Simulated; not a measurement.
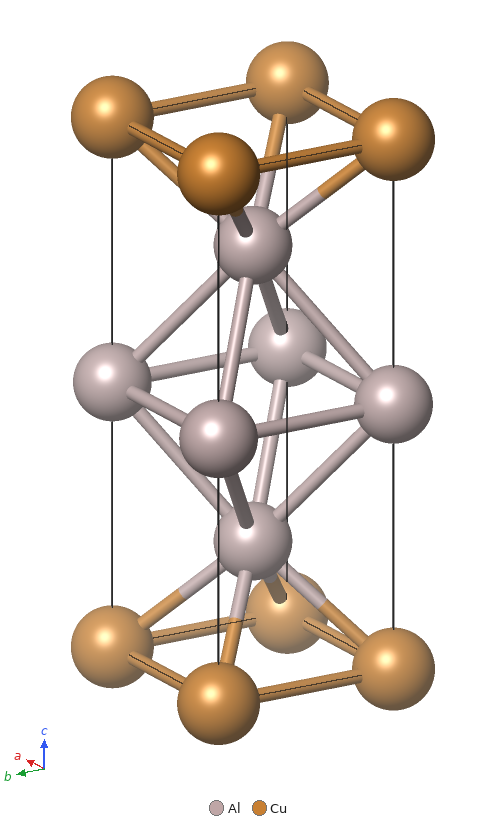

Ball-and-stick representation of a periodic structure, projected from a general direction. Atoms at the boundary of the conventional unit cell (the box) are drawn once for each face, edge or corner they touch.

Al3Cu, space group P4/mmm (No. 123), a = 2.78 Å, b = 2.78 Å, c = 7.60 Å, α = 90.00°, β = 90.00°, γ = 90.00°.

Results below were computed with DFT PBEsol, scalar-relativistic, plane waves, PAW; the settings were E_cut = 420 eV, k-points on an 18×18×6 grid, Gaussian smearing of 0.15 eV, no spin polarisation.

How large a gap does the method give, if there is one?

No gap: in this calculation bands cross the Fermi level.

Which way would the volume go on relaxing?

The computed pressure is 0.0 GPa, close to zero.

Its origin is a structure listed in the Materials Project. Earlier steps of the study may have refined or changed the cell and positions. It was run through an electronic-structure code as a DFT input.

A run of the PBEsol single point behind this (4 atoms in its input) took 36 s of wall time on 2 threads of AMD EPYC (Zen 3), with a peak memory of 0.49 GiB. The host was shared with other jobs. The program was a development build.
